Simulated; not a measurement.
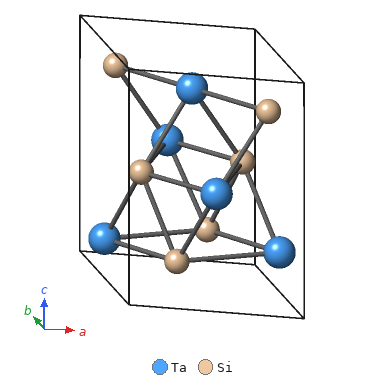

System: TaSi₂, space group P6_222 (No. 180). The picture shows the cell.

Starting cell:
```xyz
9
Lattice="4.8057 0.0000 0.0000 -2.4029 4.1619 0.0000 0.0000 0.0000 6.5973" Properties=species:S:1:pos:R:3 pbc="T T T"
Ta    2.4029    0.0000    3.2987
Ta    1.2014    2.0809    5.4978
Ta   -1.2014    2.0809    1.0996
Si    0.0000    1.3228    3.2987
Si    3.6601    0.6614    5.4978
Si    1.2573    3.5005    1.0996
Si    2.4029    2.8390    3.2987
Si   -1.2573    3.5005    5.4978
Si    1.1456    0.6614    1.0996
```

Displacement pattern for amplitude 1 (x, y, z for each atom, in the order of the cell):
```json
{"atom": "Ta1", "x": "0.00", "y": "0.00", "z": "0.14"}
{"atom": "Ta2", "x": "0.00", "y": "0.00", "z": "-0.11"}
{"atom": "Ta3", "x": "0.00", "y": "0.00", "z": "-0.03"}
{"atom": "Si4", "x": "-0.05", "y": "0.30", "z": "0.24"}
{"atom": "Si5", "x": "-0.58", "y": "0.38", "z": "-0.18"}
{"atom": "Si6", "x": "0.86", "y": "0.51", "z": "-0.05"}
{"atom": "Si7", "x": "0.05", "y": "-0.30", "z": "0.24"}
{"atom": "Si8", "x": "0.58", "y": "-0.38", "z": "-0.18"}
{"atom": "Si9", "x": "-0.86", "y": "-0.51", "z": "-0.05"}
```

Computed with an electronic-structure code: a normal mode of the cell frozen into a crystal at growing amplitude, by plane-wave density functional theory with PAW datasets, free energies less that of the undisturbed cell; scalar-relativistic. Level: PBE, no spin polarisation.

```tsv
setting	value
wave cutoff	420 eV
k mesh	12×12×6
occupations	Gaussian
smearing width	0.15 eV
k shift	(0, 0, 0) (mesh steps)
start	relaxed
```

Describe the result: the energy change and force along the mode against mode amplitude. The mode amplitude takes the values −0.20, −0.10, 0.00, 0.05, 0.15, 0.20 Å.

The energy rises on both sides of the starting structure, which is therefore the lowest of these points. The energy change is 605.3 meV/cell at mode amplitude −0.20 Å and 736.6 meV/cell at 0.20 Å; the lowest computed point is at mode amplitude 0.00 Å (0.0 meV/cell). The force along the mode falls from 6.3 eV/Å at mode amplitude −0.20 Å to −8.5 eV/Å at 0.20 Å, and changes sign near 0.00 Å.

| mode amplitude, largest move (Å) | energy change (meV/cell) | force along the mode (eV/Å) |
| --- | --- | --- |
| −0.20 | 605.3 | 6.3 |
| −0.10 | 148.7 | 3.0 |
| 0.00 | 0.0 | 0.0 |
| 0.05 | 39.1 | −1.6 |
| 0.15 | 387.1 | −5.6 |
| 0.20 | 736.6 | −8.5 |

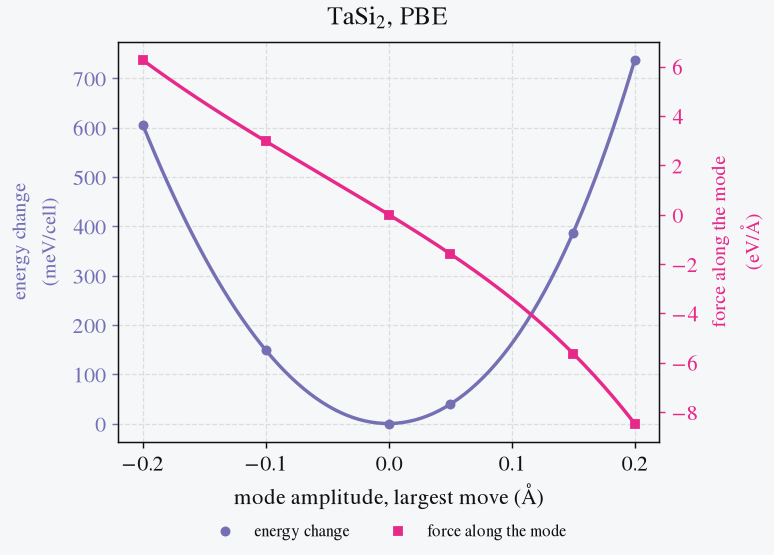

Cost: 6 of the runs behind this (PBE single point; inputs of 9 atoms) needed 39 s to 2 min of wall time each (median 1.9 min), on 2 threads of Intel Xeon at 2.5 GHz (Skylake/Cascade Lake). Launch command: `dft run input.yaml --threads 2 --pin off --max-ram 5120MiB --backend cpu --events-out ev --progress --plain --runs-dir out`. The hosts were shared, and the program was a development build.
